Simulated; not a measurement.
Take the following structure.

```cif
data_structure
_symmetry_space_group_name_H-M 'P 1'
_symmetry_Int_Tables_number 1
_cell_length_a 3.3196
_cell_length_b 3.3196
_cell_length_c 7.1251
_cell_angle_alpha 90.000
_cell_angle_beta 90.000
_cell_angle_gamma 120.000
_cell_volume 68.00
loop_
_atom_site_label
_atom_site_type_symbol
_atom_site_fract_x
_atom_site_fract_y
_atom_site_fract_z
_atom_site_occupancy
Te1 Te 0.33333 0.66667 0.74217 1
Te2 Te 0.33333 0.66667 0.25783 1
Mo1 Mo 0.00000 0.00000 0.00000 1
```

Question: Work out the structure from the coordinates.

Answer: Chemical formula Te2Mo. Space group: P-6m2 (No. 187). Lattice: primitive hexagonal. Atoms per cell: 3 (2 Te, 1 Mo). Each Te atom is coordinated by three Mo in a trigonal pyramidal arrangement at 2.65 Å. Mo is linked to six Te in a distorted trigonal prismatic arrangement at 2.65 Å. Some metal-metal contacts may not be counted. The contacts within bonding distance build Te2Mo layers parallel to (001).

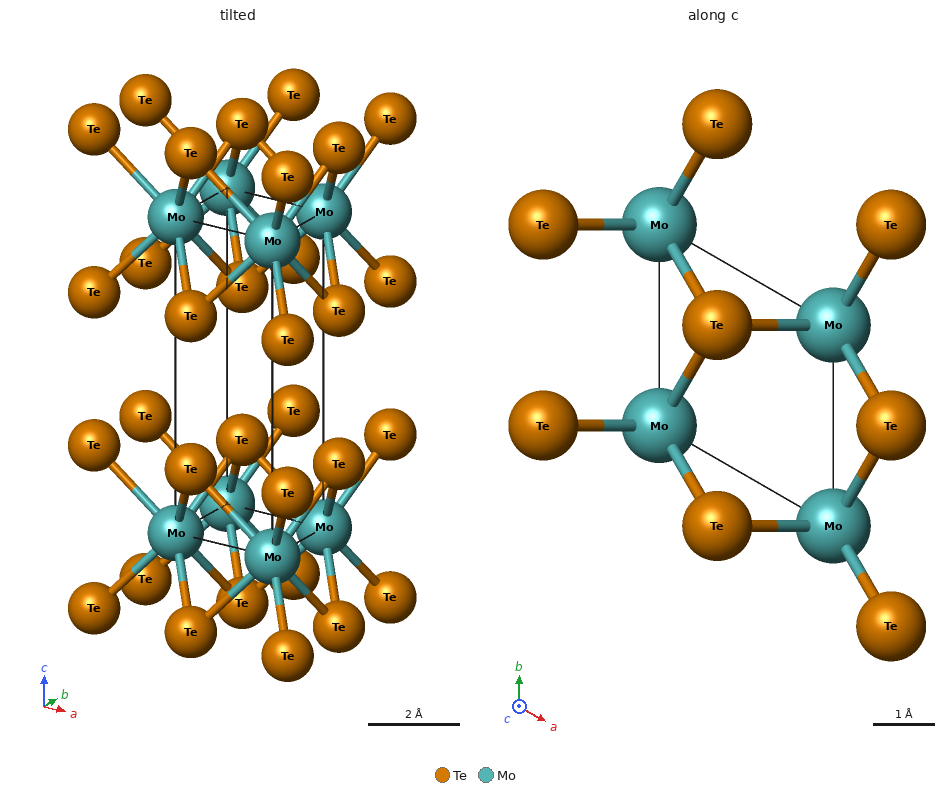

Structure drawing (ball-and-stick), viewed slightly off an axis and along the c axis. The box is the conventional unit cell; atoms on or close to its faces, edges and corners are drawn wherever they repeat. Some neighbours outside the box are added. Colours: tellurium orange, molybdenum teal.

The starting point was a structure listed in the Materials Project. It was relaxed with the program, DFT PBEsol, scalar-relativistic, plane waves, PAW under a constraint or pressure on the cell, so some stress remains.

At this level of theory the cell isn't at rest (compressed, at 12 GPa), so its distances can differ from those at equilibrium, the more so the softer the solid.

Timing: the run behind this (3 atoms in its input) took 62 s of wall time on one thread of Arm Neoverse V1, with a peak memory of 0.38 GiB. The command was `dft run input.yaml --threads 1 --pin off --max-ram 2560MiB --backend cpu --events-out ev --progress --plain --runs-dir out`. The host was shared with other jobs. The program was a development build.
